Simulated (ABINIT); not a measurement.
## Run report: BAs, geometry relaxation (part 3 of 3)

BAs (2 atoms in the cell); Kohn-Sham DFT of a periodic cell, PBE, PseudoDojo NC SR PBE v0.4.1 standard, no spin polarisation (ABINIT 10.8.3); cutoff 1034.03 eV, 8×8×8 k-mesh, fermi-dirac of 0.05 eV. The structure derives from an entry of the Crystallography Open Database.

Geometry of the input (Å; fractional positions):
```
0.0000  2.3885  2.3885
2.3885  0.0000  2.3885
2.3885  2.3885  0.0000
As 0.7500  0.7500  0.7500
B  0.0000  0.0000  0.0000
```

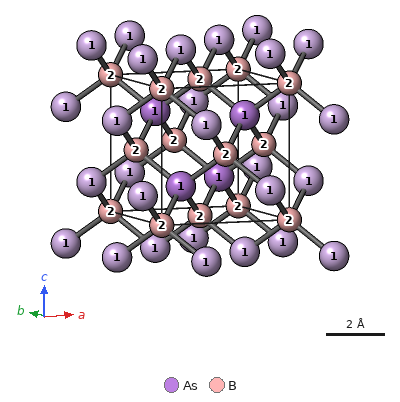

The input geometry (ball-and-stick view of the cell 4 times as large as that of the calculation, set on its symmetry axes, seen slightly off an axis; neighbours outside the cell are drawn fainter; atoms are numbered from 1 in the order of the input).

Results in brief

```tsv
quantity	value
outcome	converged
space group (tolerance 0.01 Å)	F-43m (216)
electrons treated	18
free energy	−2966.2879 eV
Fermi energy	6.927 eV
gap on the k-point mesh	1.23 eV
pressure	0.00 GPa
final volume	27.82 Å³
largest force (length of the vector) at the end	under 0.001 eV/Å
final cell	a = 3.401 Å, b = 3.401 Å, c = 3.401 Å, α = 60.00°, β = 60.00°, γ = 60.00°
wall time	2.3 min
peak memory	0.09 GiB
```

Hardware used: one thread of Arm Neoverse V1. The host was shared with other jobs.
